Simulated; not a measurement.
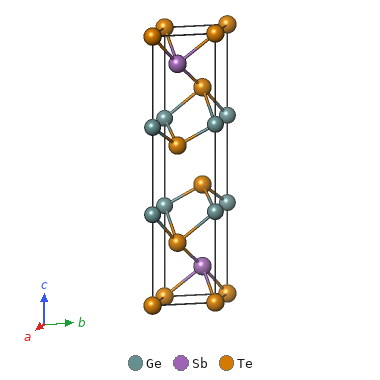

The system is Ge₂Sb₂Te₅ (P-3m1, No. 164; 9 atoms in the cell); the picture shows the reference structure. 
- The energy is mapped over the lattice constants a and c of the conventional cell.
- The first coordinate is: lattice constant a (and b); the second: lattice constant c.
- Nothing is relaxed (fractional coordinates fixed).
- The grid has 7 × 7 points.
- Energies: meV/atom, counted from the lowest grid point.
- 17 points of the grid have a gap on the k-mesh.
- These are results of DFT PBEsol, scalar-relativistic, plane waves, PAW, not measurements. Settings: cutoff 420 eV, k-mesh 9×9×2 in the order of the run's cell vectors, gaussian smearing 0.03 eV, no spin polarisation.

Its coordinates:

```xyz
9
Lattice="4.2024 0.0000 0.0000 -2.1012 3.6394 0.0000 0.0000 0.0000 17.1305" Properties=species:S:1:pos:R:3 pbc="T T T"
Ge    0.0000    0.0000    5.7857
Ge    0.0000    0.0000   11.3448
Sb    0.0000    2.4262    1.9983
Sb    2.1012    1.2131   15.1322
Te    0.0000    0.0000    0.0000
Te    0.0000    2.4262   13.3857
Te    2.1012    1.2131    3.7448
Te    0.0000    2.4262    7.1986
Te    2.1012    1.2131    9.9319
```

Range: lattice constant a (and b) from 4.076 to 4.328 Å; lattice constant c from 16.274 to 17.987 Å.

What landscape does the calculation give?

The lowest grid point is at lattice constant a (and b) = 4.202 Å, lattice constant c = 17.130 Å. No other kind of well shows on this grid. The highest grid point, lattice constant a (and b) = 4.076 Å, lattice constant c = 16.274 Å, lies 69.7 meV/atom above the lowest. Round the minimum the valley is strongly tilted: raising lattice constant a (and b) shifts the best value of lattice constant c downwards (coupling k₁₂/√(k₁₁k₂₂) about 0.6).

| lattice constant c ↓, lattice constant a (and b) → | 4.076 | 4.118 | 4.160 | 4.202 | 4.244 | 4.286 | 4.328 |
| --- | --- | --- | --- | --- | --- | --- | --- |
| 17.987 | 13.1 | 10.6 | 12.1 | 17.5 | 26.4 | 38.9 | 54.8 |
| 17.701 | 11.8 | 6.3 | 5.2 | 8.0 | 14.8 | 25.4 | 39.7 |
| 17.416 | 14.2 | 5.8 | 1.7 | 2.1 | 6.7 | 15.3 | 27.7 |
| 17.130 | 21.0 | 9.2 | 2.3 | 0.0 | 2.2 | 8.7 | 19.1 |
| 16.845 | 32.3 | 17.1 | 7.1 | 2.1 | 1.8 | 5.9 | 14.0 |
| 16.559 | 48.3 | 29.6 | 16.4 | 8.5 | 5.5 | 7.0 | 12.8 |
| 16.274 | 69.7 | 47.3 | 30.8 | 19.6 | 13.7 | 12.4 | 15.5 |

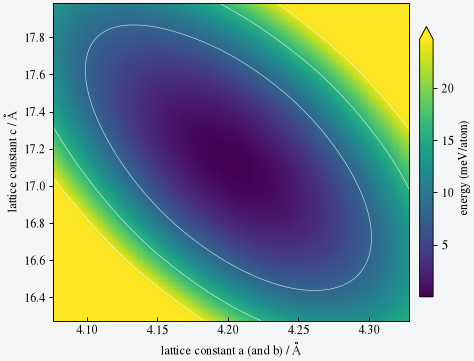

In the figure: a smooth colour map with a few white contour lines, one colour for all values above the top of the scale. Between grid points the surface is interpolated.

The whole map (49 points run) took 26 min on 2 threads of Arm Neoverse N1, with other jobs on the host.

PAW datasets: the set soft_1.
